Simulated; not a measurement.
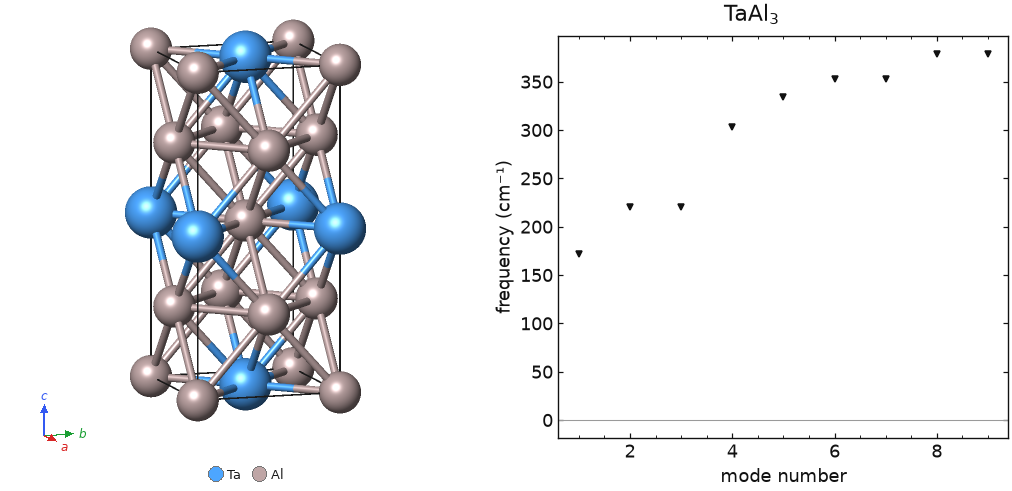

The figure shows the zone-centre optical phonon frequencies (the three acoustic modes are left out) for TaAl₃, space group I4/mmm (No. 139). The conventional cell is drawn beside the plot.

Structure:
```xyz
4
Lattice="-1.8939 1.8939 4.2036 1.8939 -1.8939 4.2036 1.8939 1.8939 -4.2036" Properties=species:S:1:pos:R:3 pbc="T T T"
Ta    0.0000    0.0000    4.2036
Al    0.0000    0.0000    0.0000
Al    0.0000    1.8939    2.1018
Al    1.8939    0.0000    2.1018
```

Method: harmonic phonon frequencies at the zone centre with atoms at rest in the given cell, without the long-range term of polar modes, the three translations left out, imaginary frequencies are negative; plane waves with PAW datasets, Γ-centred k mesh. Level: PBEsol, no spin polarisation.

| setting | value |
| --- | --- |
| wave cutoff | 420 eV |
| k mesh | 16×16×16 |
| occupations | Fermi–Dirac |
| smearing width | 0.15 eV |
| pressure | 5 GPa |
| phonon method | linear response |

This calculation gives: highest mode 378.7 cm⁻¹ and lowest optical mode 171.8 cm⁻¹.

Now the cell is expanded by 5.5 % in volume, to 15.91 Å³/atom. What happens?

The highest mode falls from 378.7 to 348.2 cm⁻¹ (−8.1 %) and the lowest optical mode falls from 171.8 to 158.8 cm⁻¹ (−7.6 %). The shift of the highest mode amounts to a Grüneisen parameter of 1.56.

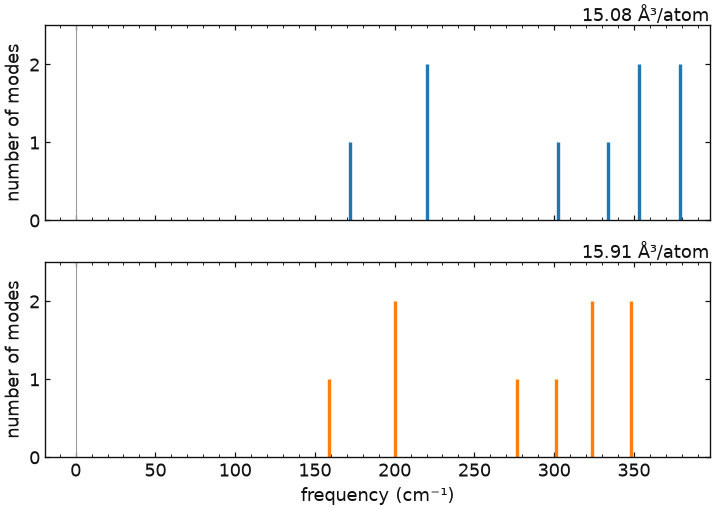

The two results together.

For both, limits of the calculation: metal sensitive to the k mesh.

Cost: of two timed runs behind this (PBEsol phonon), the shorter took 6.9 min of wall time and the longer 7.1 min, on one thread of Arm Neoverse V1. Launch command: `dft run input.yaml --threads 1 --pin off --max-ram 3072MiB --backend cpu --events-out ev --progress --plain --runs-dir out`. The hosts were shared with other jobs. The program was a development build.
